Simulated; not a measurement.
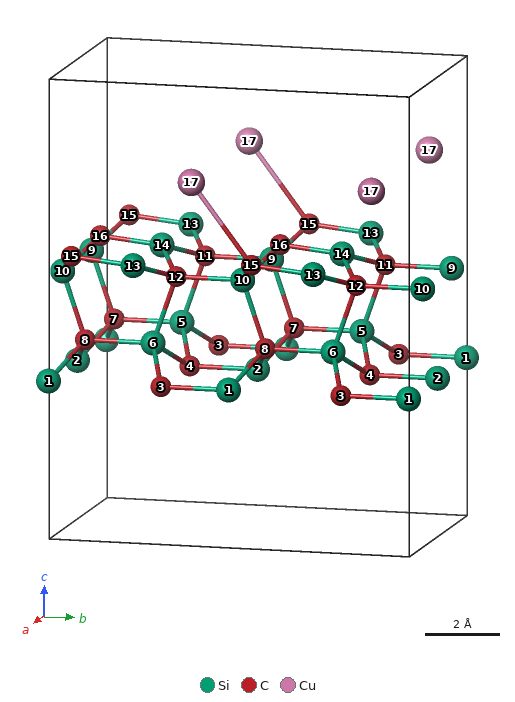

Figure 1. The structure as given in the input (ball-and-stick view of the 1 × 2 repeat of the cell, with the vacuum cut short, seen slightly off an axis; atoms are numbered from 1 in the order of the input). An atom can appear more than once, as a periodic image.

**CuSi8C8: single-point calculation (part 1 of 2)**

System: CuSi8C8 (slab, 17 atoms in the cell).
Method: DFT PBE+D3(BJ), scalar-relativistic, plane waves, PAW, PAW set soft_1, spin-polarised.

The structure derives from an entry of the Crystallography Open Database. Figures and captions count atoms from 1; the log counts them from 0 in places.

**The input**
```yaml
crystal:
  lattice:
    - [6.1399130002, 0.0, 0.0]
    - [0.0, 5.038179463, 0.0]
    - [0.0, 0.0, 20.5689664841]
  atoms:
    - { symbol: Si, position: [0.0, 0.99540062, 0.1944677193] }
    - { symbol: Si, position: [0.5, 0.99540062, 0.1944677193] }
    - { symbol: C, position: [0.0, 0.61959938, 0.1944677193] }
    - { symbol: C, position: [0.5, 0.61959938, 0.1944677193] }
    - { symbol: Si, position: [0.25, 0.49540062, 0.2375530199] }
    - { symbol: Si, position: [0.75, 0.49540062, 0.2375530199] }
    - { symbol: C, position: [0.25, 0.11959938, 0.2375530199] }
    - { symbol: C, position: [0.75, 0.11959938, 0.2375530199] }
    - { symbol: Si, position: [0.25, 0.993864122, 0.3280224332] }
    - { symbol: Si, position: [0.75, 0.993864122, 0.3280224332] }
    - { symbol: C, position: [0.25, 0.6246697045, 0.3281616961] }
    - { symbol: C, position: [0.75, 0.6246697045, 0.3281616961] }
    - { symbol: Si, position: [0.0, 0.4648708404, 0.3547612937] }
    - { symbol: Si, position: [0.5, 0.4648708404, 0.3547612937] }
    - { symbol: C, position: [0.0, 0.1223800478, 0.3631182194] }
    - { symbol: C, position: [0.5, 0.1223800478, 0.3631182194] }
    - { symbol: Cu, position: [0.0, 0.7890467144, 0.470075465], spin: 1.0 }
basis:
  ecutwfc: 420
kpoints:
  mp_grid: { grid: [5, 5, 1] }
hamiltonian:
  xc: pbe
  pseudopotentials: { kind: paw, paw: { folder: soft_1 } }
  dispersion: d3bj
scf:
  occupations: { method: gaussian, width: 0.05 }
output:
  forces: true
  eigenvalues: true
  populations: true
  write_density: true
  write_potential: true
  elf: true
  volumetric_format: npy
magnetization:
  spin_polarized: true
efield:
  axis: 3
  dipole_correction: true
  ramp_width: 0.04
```

Launched with:
```bash
dft run input.yaml --threads 4 --pin off --max-ram 12288MiB --backend cpu --events-out ev --progress --plain --runs-dir out
```

**Output**
```
Engine: dft, aarch64-unknown-linux-gnu
Pseudopotentials: kind: paw
Pseudopotential: Si, paw, valence charge 4, recommended cutoff 420 eV (normal), [file]
Pseudopotential: C, paw, valence charge 4, recommended cutoff 420 eV (normal), [file]
Pseudopotential: Cu, paw, valence charge 19, recommended cutoff 420 eV (normal), [file]
Functional definition: PBE
  parameter kappa = 0.804
  parameter beta = 0.06672455060314922
  exchange = pbe_x(kappa = kappa, mu = beta*pi^2/3)
  correlation = pbe_c(beta = beta)
Crystal: 17 atoms, lattice volume = 636.280 Å³
Basis set: ecut = 420 eV, 12469 PW (Γ), exchange–correlation on 90×72×288 points (8 copies of the dense FFT grid, shifted against one another)
Bands: 59, of which v1, the nominal top of the filled ones, is band 42 counted from 1 (41 counted from 0)
Symmetry: 2 space group operations
k-points: 9 of 25 (time reversal used)
Non-local potential: Si, projectors of the file, l = 0: 2, l = 1: 2, l = 2: 1
Non-local potential: C, projectors of the file, l = 0: 2, l = 1: 2, l = 2: 1
Non-local potential: Cu, projectors of the file, l = 0: 3, l = 1: 2, l = 2: 3, l = 3: 1
PAW form: soft (Blöchl's): semilocal exchange-correlation on the pseudo side does not see the compensation charge
PAW one-centre angular grid: Si, 110 points (default); XC on 64 Gauss nodes
PAW one-centre angular grid: C, 110 points (default); XC on 64 Gauss nodes
PAW one-centre angular grid: Cu, 590 points (default); XC on 64 Gauss nodes
Initial density: superposition of atomic densities (neutral atoms: chi_scale 0, normalization atom)
Starting moments: Σ|m| = 1 μB on 1 of 17 sites
Initial wavefunctions: pseudopotential atomic-orbital guess
Functional: x = pbe(κ = 0.804, μ = 0.2195149727645171), c = pbe(β = 0.06672455060314922)
SCF iter   1: F=—  HF=-13739.927683 eV  |F-HF|=—  |Δ(HF+E_count)|=         —  Δρ=1.78e-1 (↑6.44e-2 ↓1.78e-1)  dr2=5.65e2  dr2_m=2.29e1  M=4.202 μB ∫|m|=4.416 μB  β_m=1.00  ethr=3.10e-3  p=0.000 e·Å  D=3.52e-7 V/Å  ΔV_dip=-0.00 eV  dr2_dipole=9.48e1  V_vac-E_F(+/−)=5.45/5.45 eV  ⟨swp⟩=11.1  Hψ=6885  notcnv=0  defer=35
efield: sawtooth ramp at fractional position 0.8123 (placed from the atoms, in the widest stretch of the axis that holds none; the zero of the levels goes with the place), width 0.0400; the density the first Hamiltonian is built on has a dipole p = 0.000 e·Å; the dipole correction subtracts the counter field D = 3.52e-7 V/Å, which shifts the + side's vacuum level by -0.00 eV against the − side's; the planar-averaged density in the ramp window peaks in size at 4.2e-6 e/Å³
preconditioner: auto → LDOS  [metal: Δε(μ)=0.008 eV  Ē_g=10.863 eV  σ=0.050 eV  W_gap=0.09  n_scr=80 (ndim 8)  ℏωp=12.7 eV  f_vac=0.586  D(μ)=13.00/eV (n_scr^D=80)]
spin=Collinear: LDOS preconditioning applied to the charge; magnetization (m = ρ↑ − ρ↓) channel mixes plain (no charge-response kernel on spin).
SCF iter   2: F=—  HF=-13718.315446 eV  |F-HF|=—  |Δ(HF+E_count)|=    2.16e1  Δρ=1.12e-1 (↑8.63e-2 ↓1.12e-1)  dr2=4.04e2  dr2_m=1.09e0  M=4.798 μB ∫|m|=5.391 μB  β_m=1.00  ethr=3.10e-3  p=0.056 e·Å  D=1.61e-2 V/Å  ΔV_dip=-0.33 eV  dr2_dipole=6.78e1  V_vac-E_F(+/−)=5.04/5.37 eV  ⟨swp⟩=3.7  Hψ=2245  notcnv=0  defer=180  κ⁻¹=1.0e0(r=1)
SCF iter   3: F=—  HF=-13716.786003 eV  |F-HF|=—  |Δ(HF+E_count)|=    1.53e0  Δρ=1.16e-1 (↑8.26e-2 ↓1.16e-1)  dr2=5.16e1  dr2_m=4.54e1  M=0.511 μB ∫|m|=0.907 μB  β_m=0.30  ethr=3.10e-3  p=0.275 e·Å  D=7.81e-2 V/Å  ΔV_dip=-1.61 eV  dr2_dipole=2.42e0  V_vac-E_F(+/−)=3.30/4.91 eV  ⟨swp⟩=7.8  Hψ=3474  notcnv=0  defer=177  κ⁻¹=4.3e-3(r=2)
SCF iter   4: F=—  HF=-13709.750086 eV  |F-HF|=—  |Δ(HF+E_count)|=    7.04e0  Δρ=7.20e-2 (↑5.61e-2 ↓7.20e-2)  dr2=8.19e0  dr2_m=2.25e1  M=0.998 μB ∫|m|=1.037 μB  β_m=0.30  ethr=3.10e-3  p=0.174 e·Å  D=4.95e-2 V/Å  ΔV_dip=-1.02 eV  dr2_dipole=2.11e-1  V_vac-E_F(+/−)=4.65/5.67 eV  ⟨swp⟩=4.7  Hψ=2724  notcnv=0  defer=207  κ⁻¹=1.5e-3(r=3)
SCF iter   5: F=—  HF=-13710.899243 eV  |F-HF|=—  |Δ(HF+E_count)|=    1.15e0  Δρ=4.96e-2 (↑4.14e-2 ↓4.96e-2)  dr2=1.22e0  dr2_m=1.16e1  M=0.954 μB ∫|m|=0.993 μB  β_m=0.30  ethr=3.10e-3  p=0.120 e·Å  D=3.41e-2 V/Å  ΔV_dip=-0.70 eV  dr2_dipole=5.77e-2  V_vac-E_F(+/−)=4.51/5.21 eV  ⟨swp⟩=3.4  Hψ=2041  notcnv=0  defer=220  κ⁻¹=1.5e-3(r=4)
SCF iter   6: F=—  HF=-13712.115443 eV  |F-HF|=—  |Δ(HF+E_count)|=    1.22e0  Δρ=3.70e-2 (↑2.99e-2 ↓3.70e-2)  dr2=5.15e-1  dr2_m=6.35e0  M=0.809 μB ∫|m|=0.844 μB  β_m=0.49  ethr=1.48e-3  p=0.108 e·Å  D=3.07e-2 V/Å  ΔV_dip=-0.63 eV  dr2_dipole=2.37e-2  V_vac-E_F(+/−)=4.46/5.10 eV  ⟨swp⟩=2.1  Hψ=1508  notcnv=0  defer=220
Mixer restart at iter 6: flushing history
spin-set hold released at iteration 6 (site moments contracting): the magnetisation degrees of freedom join the quasi-Newton model from the next iteration; the mixer history was flushed
SCF iter   7: F=—  HF=-13713.002707 eV  |F-HF|=—  |Δ(HF+E_count)|=   8.87e-1  Δρ=1.93e-2 (↑1.70e-2 ↓1.93e-2)  dr2=1.78e-1  dr2_m=1.83e0  M=0.663 μB ∫|m|=0.694 μB  β_m=0.49  ethr=6.20e-4  p=0.112 e·Å  D=3.18e-2 V/Å  ΔV_dip=-0.65 eV  dr2_dipole=1.41e-2  V_vac-E_F(+/−)=4.44/5.09 eV  ⟨swp⟩=2.2  Hψ=1987  notcnv=0  defer=220
density mixer auto → msr1: a metal under ldos (density of states about μ 0.62 of a free-electron gas's, 80 screened modes)
SCF iter   8: F=—  HF=-13713.419835 eV  |F-HF|=—  |Δ(HF+E_count)|=   4.17e-1  Δρ=4.92e-3 (↑2.63e-3 ↓4.92e-3)  dr2=2.56e-1  dr2_m=1.27e-2  M=0.369 μB ∫|m|=0.397 μB  β_m=0.49  ethr=2.14e-4  p=0.113 e·Å  D=3.22e-2 V/Å  ΔV_dip=-0.66 eV  dr2_dipole=5.89e-3  V_vac-E_F(+/−)=4.41/5.07 eV  ⟨swp⟩=3.4  Hψ=1827  notcnv=0  defer=225
SCF iter   9: F=—  HF=-13713.431607 eV  |F-HF|=—  |Δ(HF+E_count)|=   1.18e-2  Δρ=1.18e-3 (↑8.48e-4 ↓1.18e-3)  dr2=2.39e-2  dr2_m=1.85e-3  M=0.358 μB ∫|m|=0.384 μB  β_m=0.69  ethr=2.14e-4  p=0.123 e·Å  D=3.50e-2 V/Å  ΔV_dip=-0.72 eV  dr2_dipole=2.60e-3  V_vac-E_F(+/−)=4.34/5.06 eV  ⟨swp⟩=2.0  Hψ=1942  notcnv=0  defer=225
SCF iter  10: F=—  HF=-13713.482367 eV  |F-HF|=—  |Δ(HF+E_count)|=   5.08e-2  Δρ=8.12e-4 (↑8.12e-4 ↓7.27e-4)  dr2=1.69e-2  dr2_m=3.72e-4  M=0.257 μB ∫|m|=0.276 μB  β_m=0.64  ethr=2.87e-5  p=0.133 e·Å  D=3.77e-2 V/Å  ΔV_dip=-0.78 eV  dr2_dipole=7.05e-4  V_vac-E_F(+/−)=4.28/5.06 eV  ⟨swp⟩=2.2  Hψ=1780  notcnv=0  defer=225
SCF iter  11: F=—  HF=-13713.481948 eV  |F-HF|=—  |Δ(HF+E_count)|=   4.19e-4  Δρ=5.10e-4 (↑3.31e-4 ↓5.10e-4)  dr2=5.01e-3  dr2_m=2.74e-4  M=0.216 μB ∫|m|=0.234 μB  β_m=0.62  ethr=2.04e-5  p=0.137 e·Å  D=3.89e-2 V/Å  ΔV_dip=-0.80 eV  dr2_dipole=4.24e-4  V_vac-E_F(+/−)=4.25/5.05 eV  ⟨swp⟩=2.1  Hψ=1110  notcnv=0  defer=225
SCF iter  12: F=—  HF=-13713.483075 eV  |F-HF|=—  |Δ(HF+E_count)|=   1.13e-3  Δρ=3.65e-4 (↑1.82e-4 ↓3.65e-4)  dr2=1.41e-3  dr2_m=2.95e-4  M=0.167 μB ∫|m|=0.184 μB  β_m=0.69  ethr=6.04e-6  p=0.140 e·Å  D=3.98e-2 V/Å  ΔV_dip=-0.82 eV  dr2_dipole=1.31e-4  V_vac-E_F(+/−)=4.23/5.05 eV  ⟨swp⟩=2.3  Hψ=1202  notcnv=0  defer=225
SCF iter  13: F=—  HF=-13713.484795 eV  |F-HF|=—  |Δ(HF+E_count)|=   1.72e-3  Δρ=1.42e-4 (↑1.42e-4 ↓1.26e-4)  dr2=7.58e-5  dr2_m=9.53e-5  M=0.076 μB ∫|m|=0.093 μB  β_m=0.85  ethr=1.70e-6  p=0.144 e·Å  D=4.10e-2 V/Å  ΔV_dip=-0.84 eV  dr2_dipole=3.20e-9  V_vac-E_F(+/−)=4.19/5.04 eV  ⟨swp⟩=3.2  Hψ=1887  notcnv=0  defer=225
SCF iter  14: F=—  HF=-13713.485379 eV  |F-HF|=—  |Δ(HF+E_count)|=   5.85e-4  Δρ=1.00e-4 (↑1.00e-4 ↓8.47e-5)  dr2=6.30e-5  dr2_m=4.41e-5  M=0.050 μB ∫|m|=0.063 μB  β_m=0.92  ethr=9.13e-8  p=0.145 e·Å  D=4.12e-2 V/Å  ΔV_dip=-0.85 eV  dr2_dipole=2.96e-7  V_vac-E_F(+/−)=4.19/5.04 eV  ⟨swp⟩=3.3  Hψ=1995  notcnv=0  defer=225
SCF iter  15: F=—  HF=-13713.485777 eV  |F-HF|=—  |Δ(HF+E_count)|=   3.98e-4  Δρ=5.46e-5 (↑4.16e-5 ↓5.46e-5)  dr2=7.81e-5  dr2_m=2.82e-6  M=0.010 μB ∫|m|=0.018 μB  β_m=0.82  ethr=7.59e-8  p=0.145 e·Å  D=4.12e-2 V/Å  ΔV_dip=-0.85 eV  dr2_dipole=3.57e-6  V_vac-E_F(+/−)=4.18/5.03 eV  ⟨swp⟩=3.6  Hψ=1951  notcnv=0  defer=225
SCF iter  16: F=—  HF=-13713.485776 eV  |F-HF|=—  |Δ(HF+E_count)|=   9.24e-7  Δρ=2.01e-5 (↑2.01e-5 ↓1.67e-5)  dr2=5.87e-6  dr2_m=1.39e-6  M=0.008 μB ∫|m|=0.014 μB  β_m=0.76  ethr=7.59e-8  p=0.145 e·Å  D=4.12e-2 V/Å  ΔV_dip=-0.85 eV  dr2_dipole=3.68e-8  V_vac-E_F(+/−)=4.19/5.03 eV  ⟨swp⟩=2.0  Hψ=1382  notcnv=0  defer=225
SCF iter  17: F=—  HF=-13713.485783 eV  |F-HF|=—  |Δ(HF+E_count)|=   7.38e-6  Δρ=1.42e-5 (↑9.04e-6 ↓1.42e-5)  dr2=1.32e-6  dr2_m=6.24e-7  M=0.003 μB ∫|m|=0.008 μB  β_m=0.82  ethr=7.07e-9  p=0.145 e·Å  D=4.11e-2 V/Å  ΔV_dip=-0.85 eV  dr2_dipole=9.32e-8  V_vac-E_F(+/−)=4.19/5.03 eV  ⟨swp⟩=3.1  Hψ=1890  notcnv=0  defer=225
SCF iter  18: F=—  HF=-13713.485787 eV  |F-HF|=—  |Δ(HF+E_count)|=   3.27e-6  Δρ=1.42e-5 (↑1.42e-5 ↓1.12e-5)  dr2=2.26e-6  dr2_m=1.97e-7  M=0.001 μB ∫|m|=0.004 μB  β_m=0.73  ethr=1.60e-9  p=0.145 e·Å  D=4.12e-2 V/Å  ΔV_dip=-0.85 eV  dr2_dipole=2.53e-8  V_vac-E_F(+/−)=4.19/5.03 eV  ⟨swp⟩=3.1  Hψ=1783  notcnv=0  defer=225
SCF iter  19: F=—  HF=-13713.485787 eV  |F-HF|=—  |Δ(HF+E_count)|=   2.95e-7  Δρ=4.82e-6 (↑4.82e-6 ↓3.51e-6)  dr2=1.68e-7  dr2_m=8.38e-8  M=0.000 μB ∫|m|=0.003 μB  β_m=0.76  ethr=1.60e-9  p=0.145 e·Å  D=4.12e-2 V/Å  ΔV_dip=-0.85 eV  dr2_dipole=6.10e-10  V_vac-E_F(+/−)=4.19/5.03 eV  ⟨swp⟩=2.0  Hψ=1567  notcnv=0  defer=225
SCF iter  20: F=—  HF=-13713.485787 eV  |F-HF|=—  |Δ(HF+E_count)|=   2.92e-7  Δρ=3.07e-6 (↑3.07e-6 ↓2.96e-6)  dr2=5.00e-8  dr2_m=3.96e-8  M=-0.000 μB ∫|m|=0.002 μB  β_m=0.87  ethr=1.20e-10  p=0.145 e·Å  D=4.12e-2 V/Å  ΔV_dip=-0.85 eV  dr2_dipole=2.04e-9  V_vac-E_F(+/−)=4.19/5.03 eV  ⟨swp⟩=34.3  Hψ=13326  notcnv=0
SCF iter  21: F=—  HF=-13713.485787 eV  |F-HF|=—  |Δ(HF+E_count)|=   1.50e-7  Δρ=1.88e-6 (↑1.76e-6 ↓1.88e-6)  dr2=2.02e-8  dr2_m=1.71e-8  M=-0.000 μB ∫|m|=0.002 μB  β_m=0.94  ethr=6.02e-11  p=0.145 e·Å  D=4.12e-2 V/Å  ΔV_dip=-0.85 eV  dr2_dipole=5.35e-10  V_vac-E_F(+/−)=4.19/5.03 eV  ⟨swp⟩=12.8  Hψ=7730  notcnv=0
SCF iter  22: F=—  HF=-13713.485788 eV  |F-HF|=—  |Δ(HF+E_count)|=   6.20e-8  Δρ=1.62e-6 (↑1.62e-6 ↓9.84e-7)  dr2=2.00e-8  dr2_m=8.39e-9  M=0.000 μB ∫|m|=0.001 μB  β_m=0.97  ethr=2.43e-11  p=0.145 e·Å  D=4.12e-2 V/Å  ΔV_dip=-0.85 eV  dr2_dipole=4.24e-10  V_vac-E_F(+/−)=4.19/5.03 eV  ⟨swp⟩=11.8  Hψ=7358  notcnv=0
SCF iter  23: F=—  HF=-13713.485788 eV  |F-HF|=—  |Δ(HF+E_count)|=   5.05e-8  Δρ=8.78e-7 (↑8.78e-7 ↓8.43e-7)  dr2=1.14e-8  dr2_m=1.75e-9  M=0.000 μB ∫|m|=0.000 μB  β_m=0.87  ethr=2.41e-11  p=0.145 e·Å  D=4.12e-2 V/Å  ΔV_dip=-0.85 eV  dr2_dipole=8.03e-14  V_vac-E_F(+/−)=4.19/5.03 eV  ⟨swp⟩=11.8  Hψ=7632  notcnv=0
SCF iter  24: F=—  HF=-13713.485788 eV  |F-HF|=—  |Δ(HF+E_count)|=   1.01e-8  Δρ=4.07e-7 (↑4.07e-7 ↓3.14e-7)  dr2=2.20e-9  dr2_m=3.18e-10  M=0.000 μB ∫|m|=0.000 μB  β_m=0.78  ethr=1.37e-11  p=0.145 e·Å  D=4.12e-2 V/Å  ΔV_dip=-0.85 eV  dr2_dipole=7.84e-11  V_vac-E_F(+/−)=4.19/5.03 eV  ⟨swp⟩=10.2  Hψ=7077  notcnv=0
SCF iter  25: F=—  HF=-13713.485788 eV  |F-HF|=—  |Δ(HF+E_count)|=   1.33e-9  Δρ=1.68e-7 (↑1.68e-7 ↓1.45e-7)  dr2=4.56e-10  dr2_m=1.10e-10  M=0.000 μB ∫|m|=0.000 μB  β_m=0.71  ethr=2.65e-12  p=0.145 e·Å  D=4.12e-2 V/Å  ΔV_dip=-0.85 eV  dr2_dipole=4.44e-13  V_vac-E_F(+/−)=4.19/5.03 eV  ⟨swp⟩=9.3  Hψ=6342  notcnv=0
SCF iter  26: F=-13713.485788 eV  HF=-13713.485788 eV  |F-HF|=5.09e-11  |Δ(HF+E_count)|=  3.58e-10  Δρ=1.32e-7 (↑1.28e-7 ↓1.32e-7)  dr2=1.42e-10  dr2_m=6.10e-11  M=0.000 μB ∫|m|=0.000 μB  ethr=1.00e-12  p=0.145 e·Å  D=4.12e-2 V/Å  ΔV_dip=-0.85 eV  dr2_dipole=1.35e-13  V_vac-E_F(+/−)=4.19/5.03 eV  ⟨swp⟩=8.6  Hψ=5749  notcnv=0
SCF 1 converged in 26 iterations: F = -13713.485788 eV  dr2 = 1.42e-10
  greatest PAW one-centre occupation: 1.000 electrons in one spin orbital (limit 2), on the Cu atom at site 16 (counted from 0), in its partial waves of l = 0
```

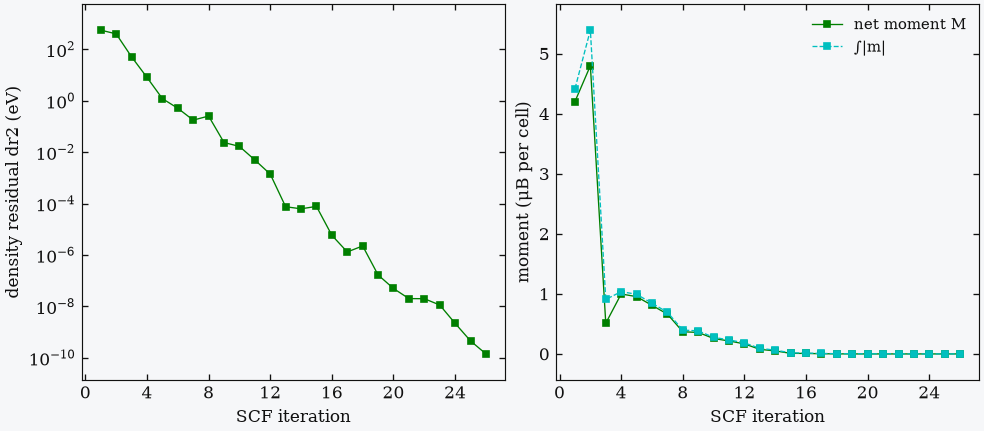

Figure 2. Convergence of the self-consistent field: density residual dr2 and magnetic moment against the SCF iteration. The residual falls almost steadily, with no more than small rises. The net moment goes from 4.2 to 0.0 μB per cell, and ∫|m| falls to zero.

Cost: a run of the PBE+D3(BJ) single point behind this (17 atoms in its input) took 75 s on 4 threads of Arm Neoverse V1, with a peak memory of 1.5 GiB. The host was shared, so the time is rough. The program was a development build.
